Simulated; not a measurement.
# Energy of Cu along a shift of atoms along one path

System: Cu (Pmmn, 2 atoms in the cell).
Method: DFT PBEsol, scalar-relativistic, plane waves, PAW, no spin polarisation.

The 6 runs differ only in the geometry, by a shift of atoms along one path in a fixed cell. The shift s is measured from run 4: Cu1 moves along the Cartesian direction (0.00, −0.71, −0.71), and Cu2 with it in fixed proportion. The structure derives from an entry of the Crystallography Open Database.

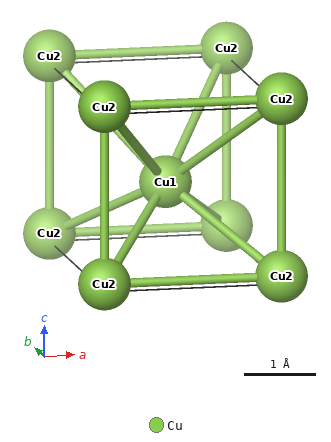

Figure 1. The structure of run 4 (ball-and-stick view of the cell of the calculation, set on other vectors, seen slightly off an axis; atoms are numbered from 1 in the order of the input). An atom can appear more than once, as a periodic image.

## Input of run 4
```yaml
crystal:
  lattice:
    - [0.0, -1.8075, -1.8075]
    - [0.0, 1.8075, -1.8075]
    - [3.615, 0.0, 0.0]
  atoms:
    - { symbol: Cu, position: [0.4559892045, 0.5, 0.5] }
    - { symbol: Cu, position: [0.0440107955, 0.0, 0.0] }
basis:
  ecutwfc: 420
kpoints:
  mp_grid: { grid: [18, 18, 14] }
hamiltonian:
  xc: pbesol
scf:
  occupations: { method: gaussian, width: 0.15 }
output:
  forces: true
  stress: true
  eigenvalues: true
```

Command:
```bash
dft run input.yaml --threads 2 --pin off --max-ram 5120MiB --backend cpu --events-out ev --progress --plain --runs-dir out
```

Run 3 differs from it as follows:
```diff
-    - { symbol: Cu, position: [0.4559892045, 0.5, 0.5] }
-    - { symbol: Cu, position: [0.0440107955, 0.0, 0.0] }
+    - { symbol: Cu, position: [0.4266486742, 0.5, 0.5] }
+    - { symbol: Cu, position: [0.0733513258, 0.0, 0.0] }
```

## Results, with one run withheld

```tsv
run	shift s of Cu1 (Å)	free energy per atom, from the lowest run given (meV)	pressure (GPa)	force along the path (eV/Å)
1	−0.1500	197.54	2.63	2.736
2	−0.1125	148.30	0.43	2.503
3	−0.0750	?	?	?
4	0.0000	35.93	−4.64	1.412
5	0.0750	0.00	−6.27	0.488
6	0.2625	66.35	−3.27	−1.826
```

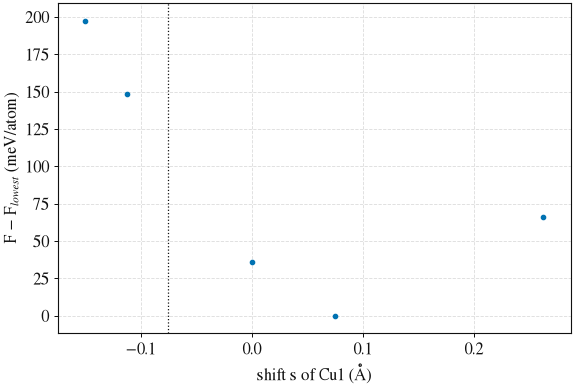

Figure 2. Free energy per atom of the runs given; the dotted line marks run 3.

Estimate the energy of run 3 from the others.

A cubic polynomial in the coordinate, fitted to the 5 runs given, misses them by at most 0.59 meV per atom. With x = s − 0.0150, it reads F = 26.539 − 619.66 x + 2784.3 x² + 1493.7 x³ (meV per atom). At run 3 it gives 103.77 meV per atom, and the run itself gives 104.14. The slope of the fit gives a force −dF/ds of 2.169 eV/Å along the path (summed over the atoms that move), and the printed forces give 2.195 eV/Å. The fit has its minimum at s = 0.1178 Å.

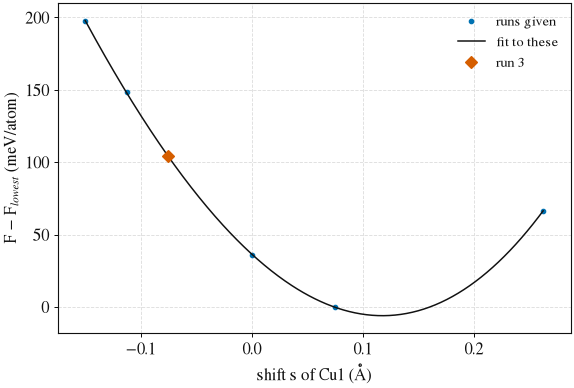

Figure 3. The fit and the withheld run.

## Output, shortened to warnings, some set-up lines, iterations and results (run 3)
```
Basis set: ecut = 420 eV, 481 PW (Γ), exchange–correlation on 36×36×50 points (8 copies of the dense FFT grid, shifted against one another)
Symmetry: 8 space group operations
k-points: 800 of 4536
Initial density: superposition of atomic densities (neutral atoms: chi_scale 0, normalization atom), corrected by the library's trained network
[...]
SCF iter   1: F=—  HF=-13177.324287 eV  |F-HF|=—  |Δ(HF+E_count)|=         —  Δρ=2.16e-2  dr2=5.78e-2  ethr=1.77e-3  ⟨swp⟩=5.0  Hψ=67546  notcnv=0
SCF iter   2: F=—  HF=-13177.312207 eV  |F-HF|=—  |Δ(HF+E_count)|=   1.21e-2  Δρ=5.23e-3  dr2=3.88e-3  ethr=1.52e-4  ⟨swp⟩=2.6  Hψ=33812  notcnv=0  defer=53
SCF iter   3: F=—  HF=-13177.311371 eV  |F-HF|=—  |Δ(HF+E_count)|=   8.36e-4  Δρ=1.44e-3  dr2=2.91e-4  ethr=1.02e-5  ⟨swp⟩=1.1  Hψ=18381  notcnv=0  defer=53
SCF iter   4: F=—  HF=-13177.311268 eV  |F-HF|=—  |Δ(HF+E_count)|=   1.04e-4  Δρ=8.39e-5  dr2=5.20e-7  ethr=7.65e-7  ⟨swp⟩=2.4  Hψ=26538  notcnv=0  defer=53
SCF iter   5: F=—  HF=-13177.311266 eV  |F-HF|=—  |Δ(HF+E_count)|=   1.70e-6  Δρ=1.02e-5  dr2=1.02e-8  ethr=1.37e-9  ⟨swp⟩=2.0  Hψ=33306  notcnv=0  defer=53
SCF iter   6: F=-13177.311266 eV  HF=-13177.311266 eV  |F-HF|=7.60e-10  |Δ(HF+E_count)|=   5.67e-9  Δρ=1.59e-6  dr2=5.20e-10  ethr=2.68e-11  ⟨swp⟩=4.6  Hψ=68462  notcnv=0
SCF 1 converged in 6 iterations: F = -13177.311266 eV  dr2 = 5.20e-10
SCF converged after 6 iterations
Free energy (F): -13177.311266 eV
Harris-Foulkes:  -13177.311266 eV  (|F-HF|=7.60e-10)
Internal energy: -13177.304322 eV  (E = F + TS)
E sigma→0 (E₀):  -13177.307794 eV
Entropy (-TS):   -0.006944 eV (-3.472 meV/atom)
Fermi energy:    16.604402 eV
--- Per-component energies (eV) ---
  E_band       = -723.696892
  E_kinetic    = 600.822055
  E_local      = -8156.554295  (includes V_loc(G=0)·N_el)
  E_nonlocal   = 783.331047
  E_hartree    = 3589.308675
  E_xc         = -178.192894
  E_vxc        = -230.968050  (∫ρ·V_xc dr)
  E_paw        = -3252.727520  (= ΣΔE_a)
  E_vpaw       = -898.946584  (= ΣTr[D̂ρ^β])
  E_aug_tail   = 0.000612  (compensation charges beyond the density's cutoff)
  E_ewald      = -6563.704408
  E_core_change = 0.412404  (= ΣΔE_core)
  E_smearing   = -0.006944  (= −TS)
  E_closure    = -0.000000  (closes the sum)
  Σ components = -13177.311266   (vs F -13177.311266, Δ=0.00e0)
--- Forces (eV/Å), atoms counted from 1 ---
  atom   1  Cu     0.00000000    -0.77620947    -0.77620947
  atom   2  Cu     0.00000000     0.77620947     0.77620947
  max |Σ_I F_I| component: 1.11e-16 eV/Å
--- Stress (GPa, compression-positive) ---
        4.182074       0.000000       0.000000
        0.000000      -4.429347      -3.233749
        0.000000      -3.233749      -4.429347
  P = ⅓ Tr σ = -1.5589 GPa (-15.589 kbar)
```

Run times: 6 timed runs behind this (PBEsol single point; inputs of 2 atoms) needed 3.9 to 5.1 s of wall time each (median 3.9 s), on 2 threads of AMD EPYC 9R45 (Zen 5). The hosts were shared with other jobs. The program was a development build.
